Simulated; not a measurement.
**Na₃Bi: density, localisation and related maps**

The calculation's input:

```
crystal:
  lattice:
    - [0.0, 3.795255, 3.795255]
    - [3.795255, 0.0, 3.795255]
    - [3.795255, 3.795255, 0.0]
  atoms:
    - { symbol: Na, position: [0.25, 0.25, 0.25] }
    - { symbol: Na, position: [0.75, 0.75, 0.75] }
    - { symbol: Na, position: [0.5, 0.5, 0.5] }
    - { symbol: Bi, position: [0.0, 0.0, 0.0] }
basis:
  ecutwfc: 420
kpoints:
  mp_grid: { grid: [10, 10, 10] }
hamiltonian:
  xc: pbe
scf:
  occupations: { method: gaussian, width: 0.1 }
output:
  forces: true
  stress: true
  eigenvalues: true
  write_density: true
  write_potential: true
  elf: true
  volumetric_format: npy
relax:
  adjacent_minimum: "off"
  f_tol: 0.01
  max_steps: 80
  cell: { stress_tol: 0.05 }
```

Launched as:

```sh
dft run input.yaml --threads 1 --pin off --max-ram 2560MiB --backend cpu --events-out ev --progress --plain --runs-dir out
```

Below, planes, directions and counts refer to the conventional cell (a = 7.69 Å, b = 7.69 Å, c = 7.69 Å, α = 90.00°, β = 90.00°, γ = 90.00°).

The fields are those of the run's last geometry, not of the input's.

Space group Fm-3m; a cell that goes back to a database of computed crystals (as listed there, or changed since), not necessarily the ambient phase; started from the database_225 prototype, which need not be the ambient phase.

Level of theory: DFT PBE, scalar-relativistic, plane waves, PAW.

In a PAW calculation such maps are meaningful between the atoms, not at the nuclei.

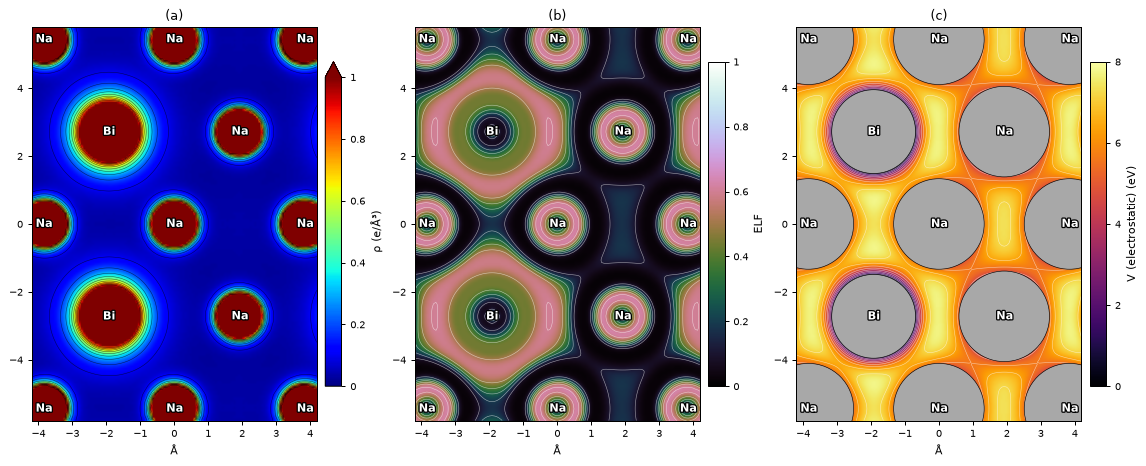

Figure 1. (a) valence pseudo-density; (b) ELF; (c) electrostatic potential (local pseudopotential plus Hartree) felt by an electron on the (011) plane of the conventional cell. Grey discs cover the atomic cores in the potential map.

Describe what can be read from this map.

Answer. The plane passes through Na and Bi nuclei.
Na–Bi (3.33 Å): the density is about 0.12 e/Å³ at the midpoint, with its minimum of 0.07 e/Å³ about 1.2 Å from Na; the ELF peaks at about 0.60 in the valence shell of Bi, 1.5 Å from its nucleus, and is about 0.55 at the midpoint.
Na–Bi (3.85 Å): ρ is about 0.07 e/Å³ halfway, with its minimum of 0.04 e/Å³ about 1.3 Å from Na; the ELF peaks at about 0.60 in the valence shell of Bi, 1.7 Å from its nucleus, and is about 0.60 at the midpoint.
Between the atoms the lowest density in this plane is 0.03 e/Å³.
The features right at Na lie inside the PAW spheres, where the map follows smoothed inner orbitals and isn't to be read closely.
Outside the cores the potential energy rises away from the atoms and is highest about 2.0 Å from the nearest atoms; its zero is arbitrary.

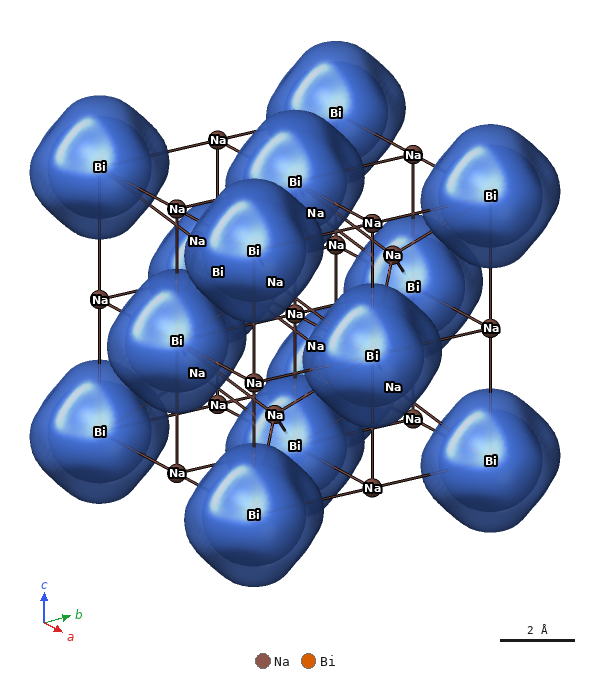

Figure 2. Isosurface of the electron localisation function at 0.55 (blue), seen at an oblique angle. Only the valence region is drawn (cores and ρ < 0.01 e/Å³ removed). Sticks mark near contacts.

Describe the localisation domains.

Answer. The ELF exceeds this value in four regions wrapped around Bi (the valence shell of each), counted in one cell of 16 atoms. Regions shared between cells count once.

Does the calculation give a band gap?

Answer. It is gapless in this calculation (a metal or semimetal).

Timing: the PBE cell relaxation behind this (4 atoms in its input) needed 34 s (wall time) on one thread of Arm Neoverse V1, with a peak memory of 0.43 GiB. The host was shared, and the program was a development build.
